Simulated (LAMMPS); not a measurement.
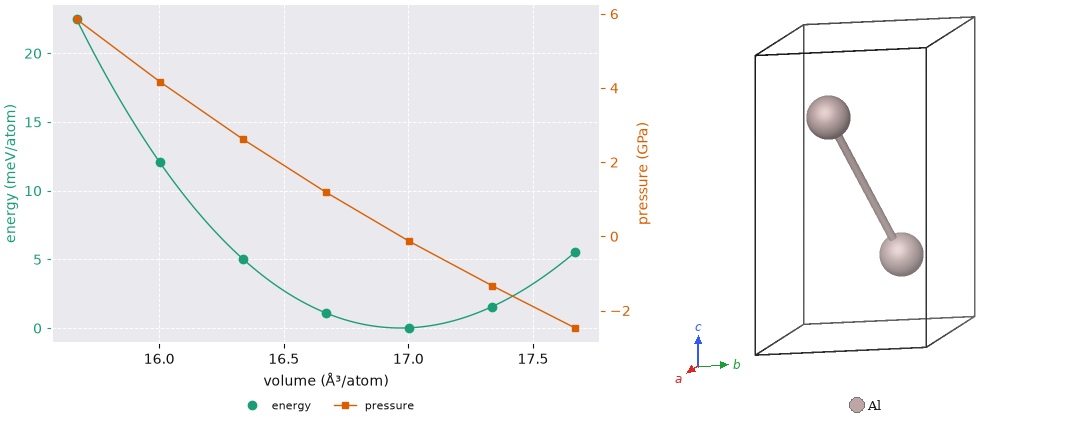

The figure shows the energy and pressure against volume for Al, space group P6_3/mmc (No. 194). The conventional cell is drawn beside the plot.

Cell as given: a = 2.812 Å, b = 2.812 Å, c = 4.867 Å, α = 90.00°, β = 90.00°, γ = 120.00°; 2 atoms.

Calculation (LAMMPS 22 Jul 2025 update 4): interatomic potential or force field; energies at scaled volumes of the given cell, shape and fractions fixed unless a setting frees them, counted from the fit's minimum, third-order Birch-Murnaghan fit.

```
   setting     value
    method       ADP
potentials  AlCu.adp
```

Give the values behind the plot as a table.

```
volume (Å³/atom)  energy (meV/atom)  pressure (GPa)
           15.67              22.47            5.85
           16.00              12.07            4.17
           16.34               5.04            2.62
           16.67               1.10            1.19
           17.00               0.02           -0.13
           17.34               1.55           -1.33
           17.67               5.52           -2.47
```

Note: the atomic fractions, and in a volume scan the shape, are frozen while scaling, which makes layered, chain and framework solids too stiff.

A run of the LAMMPS calculation behind this took 0.13 s (wall time) on one thread of Arm Neoverse V2. Command: `lmp -in in.lammps -log none -nocite`. The host was shared with other jobs, which can slow a run.
